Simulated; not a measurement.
W: geometry relaxation (part 4 of 4)

The same run, continued: W (slab, 36 atoms in the cell); DFT PBE+D3(BJ), scalar-relativistic, plane waves, PAW, no spin polarisation; cutoff 420 eV, 6×6×1 k-mesh, Gaussian smearing of 0.1 eV. The structure derives from an entry of the Crystallography Open Database. The input holds or restrains some coordinates.

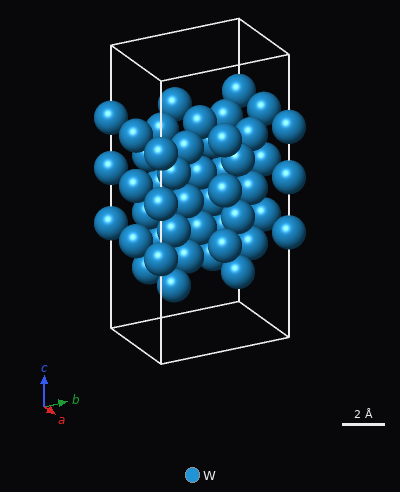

Figure 1. The geometry at step 5 of the log (spheres-only view of the cell of the calculation, with the vacuum cut short, seen slightly off an axis).

Trajectory as extended XYZ, continued
```
36
Lattice="8.9364 0.0000 0.0000 -4.4682 7.7391 0.0000 0.0000 0.0000 24.2965" Properties=species:S:1:pos:R:3:forces:R:3 step=3 energy=-373838.48044
W     2.2341    1.2899    8.5000    0.0000   0.0000   2.4020
W     0.0000    5.1594    8.5000    0.0000   0.0000   2.4020
W     6.7023    1.2899    8.5000    0.0000   0.0000   2.4020
W     4.4682    5.1594    8.5000    0.0000   0.0000   2.4020
W     4.4682    2.5797    9.4121    0.0000   0.0000  -0.3567
W     2.2341    6.4493    9.4121    0.0000   0.0000  -0.3567
W     0.0000    2.5797    9.4121    0.0000   0.0000  -0.3567
W    -2.2341    6.4493    9.4121    0.0000   0.0000  -0.3567
W    -2.2341    3.8696   10.3241    0.0000   0.0000  -1.2040
W     0.0000    0.0000   10.3241    0.0000   0.0000  -1.2040
W     2.2341    3.8696   10.3241    0.0000   0.0000  -1.2040
W     4.4682    0.0000   10.3241    0.0000   0.0000  -1.2040
W     0.0000    5.1594   11.2362    0.0000   0.0000  -1.2850
W     2.2341    1.2899   11.2362    0.0000   0.0000  -1.2850
W     4.4682    5.1594   11.2362    0.0000   0.0000  -1.2850
W     6.7023    1.2899   11.2362    0.0000   0.0000  -1.2850
W     2.2341    6.4493   12.1519    0.0000   0.0000   0.0060
W     4.4682    2.5797   12.1519    0.0000   0.0000   0.0060
W    -2.2341    6.4493   12.1519    0.0000   0.0000   0.0060
W     0.0000    2.5797   12.1519    0.0000   0.0000   0.0060
W     0.0000    0.0000   13.0439    0.0000   0.0000   0.0816
W    -2.2341    3.8696   13.0439    0.0000   0.0000   0.0816
W     4.4682    0.0000   13.0439    0.0000   0.0000   0.0816
W     2.2341    3.8696   13.0439    0.0000   0.0000   0.0816
W     2.2341    1.2899   14.0794    0.0000   0.0000   0.0528
W     0.0000    5.1594   14.0794    0.0000   0.0000   0.0528
W     6.7023    1.2899   14.0794    0.0000   0.0000   0.0528
W     4.4682    5.1594   14.0794    0.0000   0.0000   0.0528
W     4.4682    2.5797   14.8015    0.0000   0.0000   0.2487
W     2.2341    6.4493   14.8015    0.0000   0.0000   0.2487
W     0.0000    2.5797   14.8015    0.0000   0.0000   0.2487
W    -2.2341    6.4493   14.8015    0.0000   0.0000   0.2487
W    -2.2341    3.8696   15.5402    0.0000   0.0000   0.0568
W     0.0000    0.0000   15.5402    0.0000   0.0000   0.0568
W     2.2341    3.8696   15.5402    0.0000   0.0000   0.0568
W     4.4682    0.0000   15.5402    0.0000   0.0000   0.0568
36
Lattice="8.9364 0.0000 0.0000 -4.4682 7.7391 0.0000 0.0000 0.0000 24.2965" Properties=species:S:1:pos:R:3:forces:R:3 step=4 energy=-373838.50267
W     2.2341    1.2899    8.5000    0.0000   0.0000   2.4156
W     0.0000    5.1594    8.5000    0.0000   0.0000   2.4156
W     6.7023    1.2899    8.5000    0.0000   0.0000   2.4156
W     4.4682    5.1594    8.5000    0.0000   0.0000   2.4156
W     4.4682    2.5797    9.4121    0.0000   0.0000  -0.2306
W     2.2341    6.4493    9.4121    0.0000   0.0000  -0.2306
W     0.0000    2.5797    9.4121    0.0000   0.0000  -0.2306
W    -2.2341    6.4493    9.4121    0.0000   0.0000  -0.2306
W    -2.2341    3.8696   10.3241    0.0000   0.0000  -0.9685
W     0.0000    0.0000   10.3241    0.0000   0.0000  -0.9685
W     2.2341    3.8696   10.3241    0.0000   0.0000  -0.9685
W     4.4682    0.0000   10.3241    0.0000   0.0000  -0.9685
W     0.0000    5.1594   11.2362    0.0000   0.0000  -1.0176
W     2.2341    1.2899   11.2362    0.0000   0.0000  -1.0176
W     4.4682    5.1594   11.2362    0.0000   0.0000  -1.0176
W     6.7023    1.2899   11.2362    0.0000   0.0000  -1.0176
W     2.2341    6.4493   12.1812    0.0000   0.0000  -0.1281
W     4.4682    2.5797   12.1812    0.0000   0.0000  -0.1281
W    -2.2341    6.4493   12.1812    0.0000   0.0000  -0.1281
W     0.0000    2.5797   12.1812    0.0000   0.0000  -0.1281
W     0.0000    0.0000   13.0736    0.0000   0.0000   0.0012
W    -2.2341    3.8696   13.0736    0.0000   0.0000   0.0012
W     4.4682    0.0000   13.0736    0.0000   0.0000   0.0012
W     2.2341    3.8696   13.0736    0.0000   0.0000   0.0012
W     2.2341    1.2899   14.1168    0.0000   0.0000  -0.0448
W     0.0000    5.1594   14.1168    0.0000   0.0000  -0.0448
W     6.7023    1.2899   14.1168    0.0000   0.0000  -0.0448
W     4.4682    5.1594   14.1168    0.0000   0.0000  -0.0448
W     4.4682    2.5797   14.8500    0.0000   0.0000  -0.0685
W     2.2341    6.4493   14.8500    0.0000   0.0000  -0.0685
W     0.0000    2.5797   14.8500    0.0000   0.0000  -0.0685
W    -2.2341    6.4493   14.8500    0.0000   0.0000  -0.0685
W    -2.2341    3.8696   15.5760    0.0000   0.0000   0.0417
W     0.0000    0.0000   15.5760    0.0000   0.0000   0.0417
W     2.2341    3.8696   15.5760    0.0000   0.0000   0.0417
W     4.4682    0.0000   15.5760    0.0000   0.0000   0.0417
36
Lattice="8.9364 0.0000 0.0000 -4.4682 7.7391 0.0000 0.0000 0.0000 24.2965" Properties=species:S:1:pos:R:3:forces:R:3 step=5 energy=-373838.50815
W     2.2341    1.2899    8.5000    0.0000   0.0000   2.4166
W     0.0000    5.1594    8.5000    0.0000   0.0000   2.4166
W     6.7023    1.2899    8.5000    0.0000   0.0000   2.4166
W     4.4682    5.1594    8.5000    0.0000   0.0000   2.4166
W     4.4682    2.5797    9.4121    0.0000   0.0000  -0.2756
W     2.2341    6.4493    9.4121    0.0000   0.0000  -0.2756
W     0.0000    2.5797    9.4121    0.0000   0.0000  -0.2756
W    -2.2341    6.4493    9.4121    0.0000   0.0000  -0.2756
W    -2.2341    3.8696   10.3241    0.0000   0.0000  -1.0362
W     0.0000    0.0000   10.3241    0.0000   0.0000  -1.0362
W     2.2341    3.8696   10.3241    0.0000   0.0000  -1.0362
W     4.4682    0.0000   10.3241    0.0000   0.0000  -1.0362
W     0.0000    5.1594   11.2362    0.0000   0.0000  -1.1021
W     2.2341    1.2899   11.2362    0.0000   0.0000  -1.1021
W     4.4682    5.1594   11.2362    0.0000   0.0000  -1.1021
W     6.7023    1.2899   11.2362    0.0000   0.0000  -1.1021
W     2.2341    6.4493   12.1675    0.0000   0.0000   0.0227
W     4.4682    2.5797   12.1675    0.0000   0.0000   0.0227
W    -2.2341    6.4493   12.1675    0.0000   0.0000   0.0227
W     0.0000    2.5797   12.1675    0.0000   0.0000   0.0227
W     0.0000    0.0000   13.0689    0.0000   0.0000  -0.0249
W    -2.2341    3.8696   13.0689    0.0000   0.0000  -0.0249
W     4.4682    0.0000   13.0689    0.0000   0.0000  -0.0249
W     2.2341    3.8696   13.0689    0.0000   0.0000  -0.0249
W     2.2341    1.2899   14.1045    0.0000   0.0000  -0.0141
W     0.0000    5.1594   14.1045    0.0000   0.0000  -0.0141
W     6.7023    1.2899   14.1045    0.0000   0.0000  -0.0141
W     4.4682    5.1594   14.1045    0.0000   0.0000  -0.0141
W     4.4682    2.5797   14.8371    0.0000   0.0000   0.0213
W     2.2341    6.4493   14.8371    0.0000   0.0000   0.0213
W     0.0000    2.5797   14.8371    0.0000   0.0000   0.0213
W    -2.2341    6.4493   14.8371    0.0000   0.0000   0.0213
W    -2.2341    3.8696   15.5715    0.0000   0.0000  -0.0079
W     0.0000    0.0000   15.5715    0.0000   0.0000  -0.0079
W     2.2341    3.8696   15.5715    0.0000   0.0000  -0.0079
W     4.4682    0.0000   15.5715    0.0000   0.0000  -0.0079
36
Lattice="8.9364 0.0000 0.0000 -4.4682 7.7391 0.0000 0.0000 0.0000 24.2965" Properties=species:S:1:pos:R:3:forces:R:3 step=6 energy=-373838.50815
W     2.2341    1.2899    8.5000    0.0000   0.0000   2.4167
W     0.0000    5.1594    8.5000    0.0000   0.0000   2.4167
W     6.7023    1.2899    8.5000    0.0000   0.0000   2.4167
W     4.4682    5.1594    8.5000    0.0000   0.0000   2.4167
W     4.4682    2.5797    9.4121    0.0000   0.0000  -0.2757
W     2.2341    6.4493    9.4121    0.0000   0.0000  -0.2757
W     0.0000    2.5797    9.4121    0.0000   0.0000  -0.2757
W    -2.2341    6.4493    9.4121    0.0000   0.0000  -0.2757
W    -2.2341    3.8696   10.3241    0.0000   0.0000  -1.0362
W     0.0000    0.0000   10.3241    0.0000   0.0000  -1.0362
W     2.2341    3.8696   10.3241    0.0000   0.0000  -1.0362
W     4.4682    0.0000   10.3241    0.0000   0.0000  -1.0362
W     0.0000    5.1594   11.2362    0.0000   0.0000  -1.1022
W     2.2341    1.2899   11.2362    0.0000   0.0000  -1.1022
W     4.4682    5.1594   11.2362    0.0000   0.0000  -1.1022
W     6.7023    1.2899   11.2362    0.0000   0.0000  -1.1022
W     2.2341    6.4493   12.1675    0.0000   0.0000   0.0227
W     4.4682    2.5797   12.1675    0.0000   0.0000   0.0227
W    -2.2341    6.4493   12.1675    0.0000   0.0000   0.0227
W     0.0000    2.5797   12.1675    0.0000   0.0000   0.0227
W     0.0000    0.0000   13.0689    0.0000   0.0000  -0.0248
W    -2.2341    3.8696   13.0689    0.0000   0.0000  -0.0248
W     4.4682    0.0000   13.0689    0.0000   0.0000  -0.0248
W     2.2341    3.8696   13.0689    0.0000   0.0000  -0.0248
W     2.2341    1.2899   14.1045    0.0000   0.0000  -0.0140
W     0.0000    5.1594   14.1045    0.0000   0.0000  -0.0140
W     6.7023    1.2899   14.1045    0.0000   0.0000  -0.0140
W     4.4682    5.1594   14.1045    0.0000   0.0000  -0.0140
W     4.4682    2.5797   14.8371    0.0000   0.0000   0.0214
W     2.2341    6.4493   14.8371    0.0000   0.0000   0.0214
W     0.0000    2.5797   14.8371    0.0000   0.0000   0.0214
W    -2.2341    6.4493   14.8371    0.0000   0.0000   0.0214
W    -2.2341    3.8696   15.5715    0.0000   0.0000  -0.0079
W     0.0000    0.0000   15.5715    0.0000   0.0000  -0.0079
W     2.2341    3.8696   15.5715    0.0000   0.0000  -0.0079
W     4.4682    0.0000   15.5715    0.0000   0.0000  -0.0079
```

Summary

| quantity | value |
| --- | --- |
| outcome | converged under the restraints of the input |
| electrons treated | 504 |
| free energy | −373838.5082 eV |
| work function, top face | 4.12 eV |
| work function, bottom face | 4.01 eV |
| Fermi energy | 4.993 eV |
| gap on the k-point mesh | none (metallic) |
| final volume | 1680.35 Å³ |
| work function (upper face) | 4.12 eV |
| largest force (length of the vector) at the end, held atoms and coordinates included | 2.417 eV/Å |
| hardware | 8 threads of Intel Xeon (Sapphire Rapids), 32 GiB of memory available, shared host |
| wall time | 5.4 min (CPU time 42 min) |
| peak memory | 13 GiB |

Spin–orbit coupling is left out, which matters for W.
